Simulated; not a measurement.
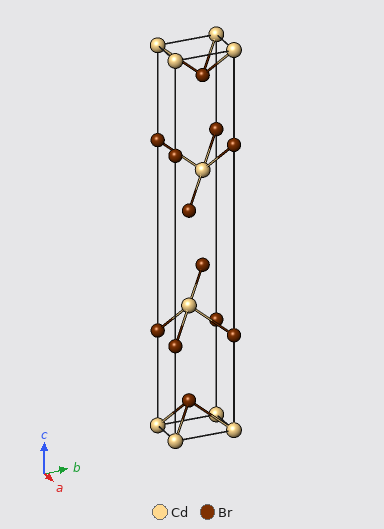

An orthographic ball-and-stick view of the structure, slightly off an axis. The conventional unit cell is drawn as a box.

The bonds drawn are Br–Cd up to 3.43 Å (cut-off distances).

> Formula?

CdBr2. The cell holds 3 Cd, 6 Br, counting shared atoms by their share.

> To which lattice type does it belong?

Rhombohedral (trigonal R) lattice; the crystal system is trigonal.

> What does the coordination shell of Br look like?

Three Cd in a trigonal pyramidal arrangement.

> How far does the bonding extend?

The contacts within bonding distance build CdBr2 layers parallel to (001).

Origin of the cell: a structure as deposited in the Crystallography Open Database. Later steps of the study changed the cell or its atoms. The program was used for an electronic-structure calculation on it.

Run time: the run behind this (9 atoms in its input, 3 SCF iterations) took 1.7 min of wall time on one thread (processor not recorded). The program was a development build.
